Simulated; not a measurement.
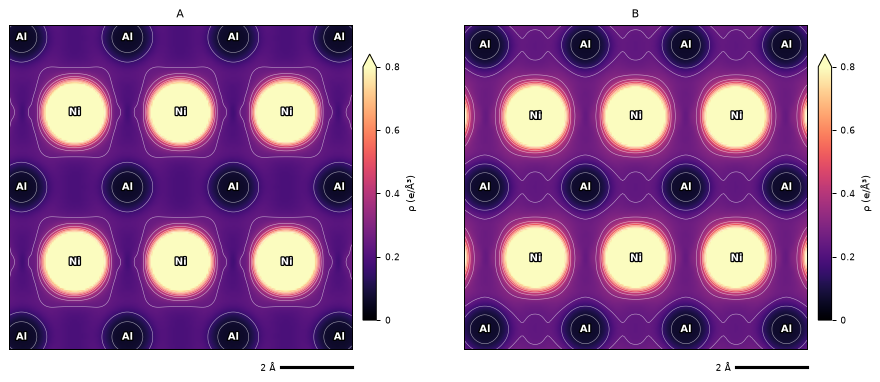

AlNi. The valence electron density of two cells that differ in size, on the (011) plane of each (indices in the axes of the calculation cell), at one length scale and on one colour scale: A has 13.3 Å³ an atom and B 11.4.

Computed with DFT PBE, scalar-relativistic, plane waves, PAW.

In a PAW calculation such maps are meaningful between the atoms, not at the nuclei.

The larger cell:

```xyz
2
Lattice="2.9865 0.0000 0.0000 0.0000 2.9865 0.0000 0.0000 0.0000 2.9865" Properties=species:S:1:pos:R:3 pbc="T T T"
Al    0.0000    0.0000    0.0000
Ni    1.4932    1.4932    1.4932
```

The smaller cell: a = 2.834 Å, b = 2.834 Å, c = 2.834 Å, α = 90.00°, β = 90.00°, γ = 90.00°.

Q: What does the compression do to the bonding and the properties?

A: From the larger cell to the smaller, Al–Ni goes from 2.59 to 2.45 Å, and the density at its midpoint from 0.26 to 0.32 e/Å³; the pressure goes from −12 to 11 GPa.

Timing: of two timed runs behind this (PBE single point; inputs of 2 atoms), the shorter needed 3.4 s of wall time and the longer 3.7 s, on one thread of Intel Xeon Platinum 8375C (Ice Lake). The hosts were shared, and the program was a development build.
